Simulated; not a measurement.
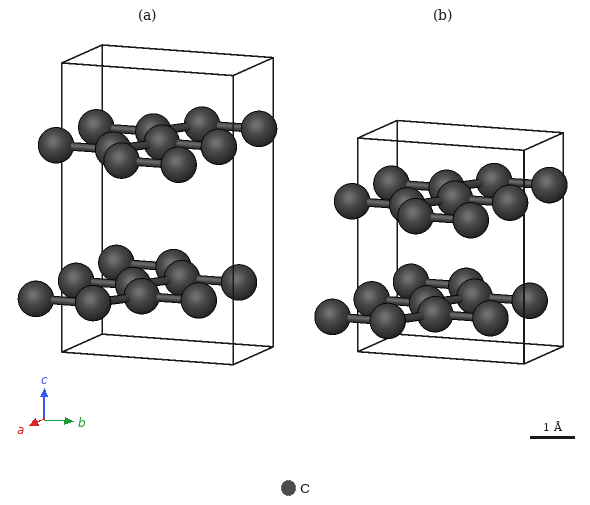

Left: crystalline C. Right: the same structure after one change, at the same scale. The picture is a ball-and-stick view of the conventional cell (2 times the calculation's cell), repeated 2 × 1 × 1 with one cell outlined, seen slightly off an axis. Lengths and directions refer to the drawn axes.

These are results of DFT LDA, scalar-relativistic, plane waves, PAW, not measurements. (plane-wave cutoff 420 eV; occupations gaussian; smearing width 0.1 eV; no spin polarisation) The k-mesh is chosen for each cell (18×18×6, 20×20×8).

The crystal is put under a hydrostatic pressure of 50 GPa. Cell and atoms are relaxed at that pressure.

And its effect?

Answer. Energy change: +253 meV per atom. (The two runs use different k-meshes.) The pressure goes from 0.0 to 50.0 GPa. It is metallic before and after. The drawn cell changes as follows: a 2.446 → 2.389 Å (−2.3 %), b 4.233 → 4.109 Å (−2.9 %), c 6.735 → 4.977 Å (−26.1 %); the volume changes by −30.0 %. The atoms keep their places relative to the cell (all moves are under 0.005 Å). Among the bonded contacts that change: C–C 1.412 → 1.365 to 1.379 Å. The space group stays Fmmm (No. 69).

Limits of the set-up: without a dispersion correction the spacing of layers or molecules that only dispersion holds together is unreliable.

Of two of the runs behind this (inputs of 4 atoms), the shorter needed 77 s of wall time and the longer 2.2 min, on one thread of AMD EPYC 7R43 (Zen 3) or virtual AMD Turin (Zen 5). Of these: LDA cell relaxation, 2.2 min. Launch command: `dft run input.yaml --threads 1 --pin off --max-ram 2560MiB --backend cpu --events-out ev --progress --plain --runs-dir out`. The hosts were shared, so the times are rough. The program was a development build.
